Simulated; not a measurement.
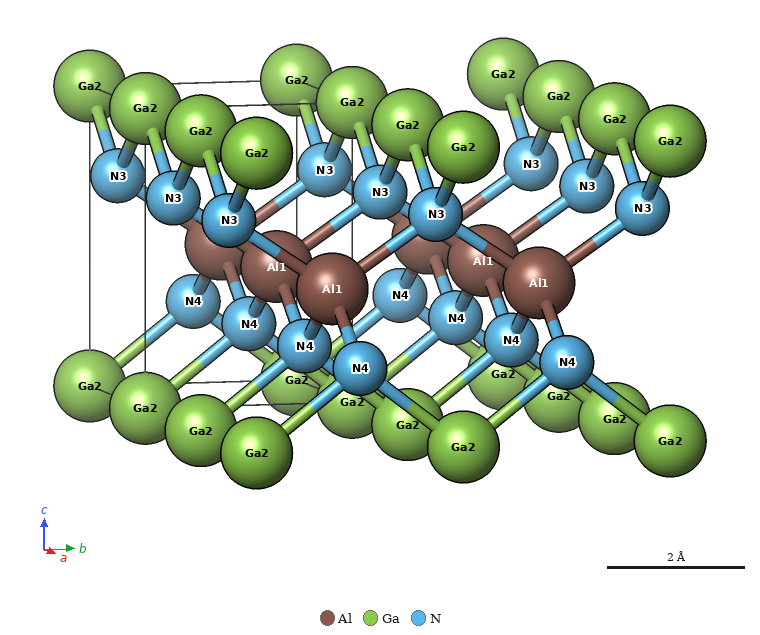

**Figure 1.** The structure as given in the input (ball-and-stick view of the cell of the calculation, repeated 3 × 2 × 1, seen slightly off an axis; atoms are numbered from 1 in the order of the input). Near neighbours in the crystal (not all of them lie inside the picture): Al has 4 N at 1.87 to 1.89 Å; Ga has 4 N at 1.95 to 1.98 Å; N has 2 Al at 1.87 to 1.89 Å and 2 Ga at 1.95 to 1.98 Å.

# AlGaN2: a changed input and its effect

System: AlGaN2 (4 atoms in the cell).
Method of the first run: DFT PBE, scalar-relativistic, plane waves, PAW, no spin polarisation.

The structure derives from a Materials Project entry. Text and figures count atoms from 1; the logs count them from 0 in places.

Input file, the first run:
```yaml
crystal:
  lattice:
    - [3.1408770487, 0.0, 0.0]
    - [0.0, 3.1408770487, 0.0]
    - [0.0, 0.0, 4.42383794]
  atoms:
    - { symbol: Al, position: [0.5, 0.5, 0.5] }
    - { symbol: Ga, position: [0.0, 0.0, 0.0] }
    - { symbol: "N", position: [0.5, 0.0, 0.73826481] }
    - { symbol: "N", position: [0.0, 0.5, 0.2719073529] }
basis:
  ecutwfc: 420
kpoints:
  mp_grid: { grid: [10, 10, 6] }
hamiltonian:
  xc: pbe
scf:
  occupations: { method: gaussian, width: 0.02 }
output:
  forces: true
  stress: true
  eigenvalues: true
```

Hardware: 1 thread of an Arm (aarch64) CPU, shared host.

Output, shortened to warnings, some set-up lines, iterations and results (the first run):
```
Basis set: ecut = 420 eV, 855 PW (Γ), exchange–correlation on 48×48×60 points (8 copies of the dense FFT grid, shifted against one another)
Symmetry: 4 space group operations
k-points: 144 of 600 (time reversal used)
Initial density: superposition of atomic densities (neutral atoms: chi_scale 0, normalization atom), corrected by the library's trained network
[...]
SCF iter   1: F=—  HF=-5092.072784 eV  |F-HF|=—  |Δ(HF+E_count)|=         —  Δρ=1.07e-3  dr2=3.27e-4  ethr=1.77e-3  ⟨swp⟩=5.9  Hψ=12568  notcnv=0
SCF iter   2: F=—  HF=-5092.073248 eV  |F-HF|=—  |Δ(HF+E_count)|=   4.65e-4  Δρ=5.31e-4  dr2=4.05e-5  ethr=1.26e-6  ⟨swp⟩=2.0  Hψ=5640  notcnv=0
SCF iter   3: F=—  HF=-5092.073309 eV  |F-HF|=—  |Δ(HF+E_count)|=   6.05e-5  Δρ=1.45e-4  dr2=3.88e-6  ethr=1.56e-7  ⟨swp⟩=2.0  Hψ=4021  notcnv=0
SCF iter   4: F=—  HF=-5092.073319 eV  |F-HF|=—  |Δ(HF+E_count)|=   1.03e-5  Δρ=4.39e-5  dr2=2.28e-7  ethr=1.49e-8  ⟨swp⟩=2.0  Hψ=4320  notcnv=0
SCF iter   5: F=-5092.073320 eV  HF=-5092.073320 eV  |F-HF|=1.05e-7  |Δ(HF+E_count)|=   7.85e-7  Δρ=1.67e-5  dr2=3.56e-8  ethr=8.77e-10  ⟨swp⟩=2.0  Hψ=4320  notcnv=0
SCF iter   6: F=-5092.073320 eV  HF=-5092.073320 eV  |F-HF|=4.46e-9  |Δ(HF+E_count)|=   1.14e-7  Δρ=3.30e-6  dr2=1.60e-9  ethr=1.37e-10  ⟨swp⟩=1.8  Hψ=7804  notcnv=0
SCF 1 converged in 6 iterations: F = -5092.073320 eV  dr2 = 1.60e-9
SCF converged after 6 iterations
Free energy (F): -5092.073320 eV
Harris-Foulkes:  -5092.073320 eV  (|F-HF|=4.46e-9)
Internal energy: -5092.073320 eV  (E = F + TS)
E sigma→0 (E₀):  -5092.073320 eV
Fermi energy:    9.833055 eV
--- Per-component energies (eV) ---
  E_band       = 1.119767
  E_kinetic    = 406.746216
  E_local      = -2451.250185  (includes V_loc(G=0)·N_el)
  E_nonlocal   = 529.956702
  E_hartree    = 1109.257127
  E_xc         = -230.659374
  E_vxc        = -242.124518  (∫ρ·V_xc dr)
  E_paw        = -2715.592852  (= ΣΔE_a)
  E_vpaw       = -460.722268  (= ΣTr[D̂ρ^β])
  E_aug_tail   = 0.000127  (compensation charges beyond the density's cutoff)
  E_ewald      = -1740.531080
  E_smearing   = -0.000000  (= −TS)
  E_closure    = 0.000000  (closes the sum)
  Σ components = -5092.073320   (vs F -5092.073320, Δ=0.00e0)
--- Forces (eV/Å), atoms counted from 1 ---
  atom   1  Al     0.00000000     0.00000000     0.32102991
  atom   2  Ga     0.00000000     0.00000000     0.27766293
  atom   3  N      0.00000000     0.00000000     0.25610143
  atom   4  N      0.00000000     0.00000000    -0.85479189
  max |Σ_I F_I| component: 2.38e-6 eV/Å
--- Stress (GPa, compression-positive) ---
        6.943478       0.000000       0.000000
        0.000000       3.922246       0.000000
        0.000000       0.000000       4.726772
  P = ⅓ Tr σ = 5.1975 GPa (51.975 kbar)
```

For the second run the input was changed thus:
```diff
-    - [3.1408770487, 0.0, 0.0]
-    - [0.0, 3.1408770487, 0.0]
-    - [0.0, 0.0, 4.42383794]
+    - [3.1531892867, 0.0, 0.0]
+    - [0.0, 3.1531892867, 0.0]
+    - [0.0, 0.0, 4.4411793847]
-    - { symbol: "N", position: [0.0, 0.5, 0.2719073529] }
+    - { symbol: "N", position: [0.0, 0.5, 0.26173519] }
-  xc: pbe
+  xc: lda
```

How does the second run compare with the first run?

The total energies belong to different methods, so their difference says nothing on which is more stable or more accurate. The pressure goes from 5.20 to −7.09 GPa. The largest force goes from 0.855 to 0.194 eV/Å. The volume per atom goes from 10.91 to 11.04 Å³. The functional changes from PBE to LDA. The number of SCF iterations is the same. The irreducible k-points go from 144 to 84.

Output, shortened to warnings, some set-up lines, iterations and results (the second run):
```
Basis set: ecut = 420 eV, 855 PW (Γ)
Symmetry: 8 space group operations
k-points: 84 of 600 (time reversal used)
Initial density: superposition of atomic densities (neutral atoms: chi_scale 0, normalization atom), corrected by the library's trained network
[...]
SCF iter   1: F=—  HF=-4971.871014 eV  |F-HF|=—  |Δ(HF+E_count)|=         —  Δρ=1.14e-2  dr2=5.88e-2  ethr=1.77e-3  ⟨swp⟩=5.9  Hψ=7329  notcnv=0
SCF iter   2: F=—  HF=-4971.854561 eV  |F-HF|=—  |Δ(HF+E_count)|=   1.65e-2  Δρ=2.96e-3  dr2=2.55e-3  ethr=2.26e-4  ⟨swp⟩=2.7  Hψ=2905  notcnv=0
SCF iter   3: F=—  HF=-4971.853714 eV  |F-HF|=—  |Δ(HF+E_count)|=   8.48e-4  Δρ=1.13e-3  dr2=1.92e-4  ethr=9.82e-6  ⟨swp⟩=2.4  Hψ=2379  notcnv=0
SCF iter   4: F=—  HF=-4971.853657 eV  |F-HF|=—  |Δ(HF+E_count)|=   5.71e-5  Δρ=2.10e-4  dr2=1.94e-5  ethr=7.40e-7  ⟨swp⟩=2.7  Hψ=2456  notcnv=0
SCF iter   5: F=—  HF=-4971.853636 eV  |F-HF|=—  |Δ(HF+E_count)|=   2.07e-5  Δρ=3.32e-5  dr2=2.87e-7  ethr=7.47e-8  ⟨swp⟩=2.0  Hψ=2504  notcnv=0
SCF iter   6: F=-4971.853636 eV  HF=-4971.853636 eV  |F-HF|=1.11e-8  |Δ(HF+E_count)|=   3.14e-8  Δρ=4.88e-6  dr2=1.57e-8  ethr=3.85e-10  ⟨swp⟩=5.0  Hψ=6457  notcnv=0
SCF 1 converged in 6 iterations: F = -4971.853636 eV  dr2 = 1.57e-8
SCF converged after 6 iterations
Free energy (F): -4971.853636 eV
Harris-Foulkes:  -4971.853636 eV  (|F-HF|=1.11e-8)
Internal energy: -4971.853636 eV  (E = F + TS)
E sigma→0 (E₀):  -4971.853636 eV
Fermi energy:    9.315171 eV
--- Per-component energies (eV) ---
  E_band       = -11.051601
  E_kinetic    = 404.306813
  E_local      = -2479.078048  (includes V_loc(G=0)·N_el)
  E_nonlocal   = 534.862226
  E_hartree    = 1117.760699
  E_xc         = -227.871211
  E_vxc        = -241.079169  (∫ρ·V_xc dr)
  E_paw        = -2596.937968  (= ΣΔE_a)
  E_vpaw       = -465.588414  (= ΣTr[D̂ρ^β])
  E_aug_tail   = 0.000075  (compensation charges beyond the density's cutoff)
  E_ewald      = -1726.840506
  E_core_change = 1.944285  (= ΣΔE_core)
  E_smearing   = -0.000000  (= −TS)
  E_closure    = -0.000000  (closes the sum)
  Σ components = -4971.853636   (vs F -4971.853636, Δ=0.00e0)
--- Forces (eV/Å), atoms counted from 1 ---
  atom   1  Al    -0.00000000     0.00000000     0.00000000
  atom   2  Ga    -0.00000000     0.00000000     0.00000000
  atom   3  N      0.00000000    -0.00000000     0.19377972
  atom   4  N      0.00000000     0.00000000    -0.19377972
  max |Σ_I F_I| component: 8.67e-17 eV/Å
--- Stress (GPa, compression-positive) ---
       -7.036739       0.000000       0.000000
        0.000000      -7.036739       0.000000
        0.000000       0.000000      -7.204940
  P = ⅓ Tr σ = -7.0928 GPa (-70.928 kbar)
```

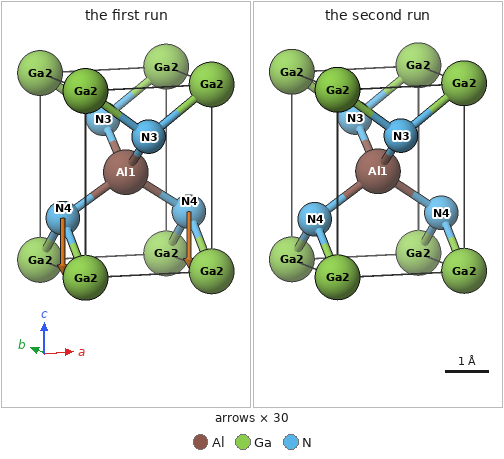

**Figure 2.** The two input geometries at one scale (ball-and-stick view of the cell of the calculation, seen slightly off an axis). The orange arrows on the first give the shifts of the atoms relative to the cell, magnified 30 times. The largest move relative to the cell is that of N4, 0.045 Å. Al and Ga stay in place. The volume changes by +1.2 %, with a = b 3.141 → 3.153 Å (+0.4 %), c 4.424 → 4.441 Å (+0.4 %). Among the contacts that change: Al1–N4 1.867 → 1.899 Å, Ga2–N4 1.978 → 1.959 Å, Ga2–N3 1.951 → 1.959 Å, Al1–N3 1.891 → 1.899 Å.

The two runs side by side:

```tsv
quantity	the first run	the second run
outcome	converged	converged
free energy per atom (eV)	−1273.0183	−1242.9634
gap on the mesh (eV)	2.76	2.77
pressure (GPa)	5.20	−7.09
volume per atom (Å³)	10.91	11.04
largest force (eV/Å)	0.855	0.194
SCF iterations	6	6
irreducible k-points	144	84
plane waves at Γ	855	855
wall time (shared host)	11 s	7.1 s
```

For the first run: The cell is under a pressure of 5.2 GPa at this level, so it is not at its volume of zero pressure. For the second run: The cell is under a tension of 7.1 GPa at this level, so it is not at its volume of zero pressure.
